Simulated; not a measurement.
This input was run:

```
crystal:
  lattice:
    - [3.8877225831, 0.0, 0.0]
    - [-1.9438612916, 3.3668665198, 0.0]
    - [0.0, 0.0, 6.3816065182]
  atoms:
    - { symbol: Al, position: [0.3333333333, 0.6666666667, 5.78255e-05] }
    - { symbol: Al, position: [0.6666666667, 0.3333333333, 0.5000578255] }
    - { symbol: P, position: [0.3333333333, 0.6666666667, 0.3749421745] }
    - { symbol: P, position: [0.6666666667, 0.3333333333, 0.8749421745] }
basis:
  ecutwfc: 420
kpoints:
  mp_grid: { grid: [12, 12, 4] }
hamiltonian:
  xc: pbe
scf:
  occupations: { method: gaussian, width: 0.02 }
output:
  eigenvalues: true
  states_by_energy: {}
checkpoint:
  read: start.run
  write: ck
  compress: false
  write_wavefunctions: false
  write_every: 100000
```

Launched with:
```bash
dft run input.yaml --threads 1 --pin off --max-ram 3072MiB --backend cpu --events-out ev --progress --plain --runs-dir out
```

What does rigid-band transport give for the Seebeck coefficient?

At 300 K and 10¹⁹ cm⁻³ the Seebeck coefficient is 357 μV/K for holes and −332 μV/K for electrons. At 300 K it goes from 554 to 58 μV/K for holes and from −527 to −61 μV/K for electrons between 10¹⁸ cm⁻³ and 10²¹ cm⁻³, so its size falls as carriers are added. At 10¹⁹ cm⁻³ the hole value goes from 357 to 517 μV/K on heating to 900 K. The largest power factor over τ is for n type at 10²¹ cm⁻³ and 900 K, about 16 × 10¹¹ W m⁻¹ K⁻² s⁻¹.

The bands are interpolated from a finite k mesh, so the values are approximate.

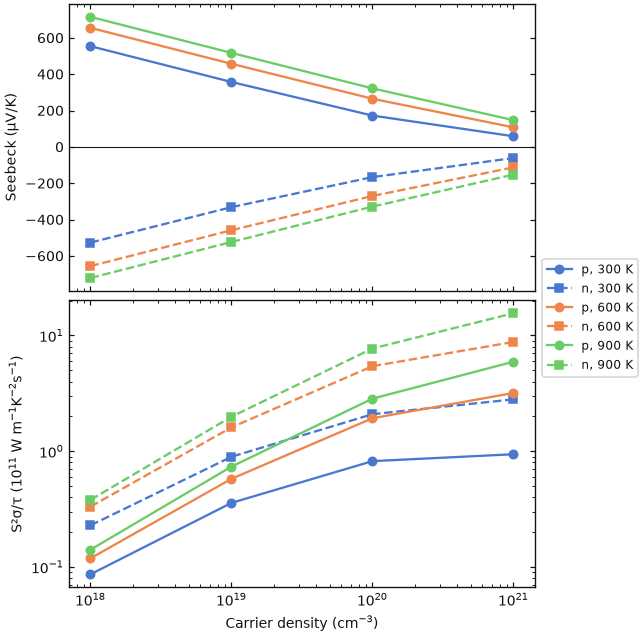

Seebeck coefficient and power factor over the relaxation time against doping (rigid bands, constant relaxation time, mean of three directions).

Timing: the run behind this (4 atoms in its input, 2 SCF iterations) took 3.5 min (wall time) on one thread of Arm Neoverse V1, with a peak memory of 0.78 GiB. The host was shared, so the time is rough. The program was a development build.
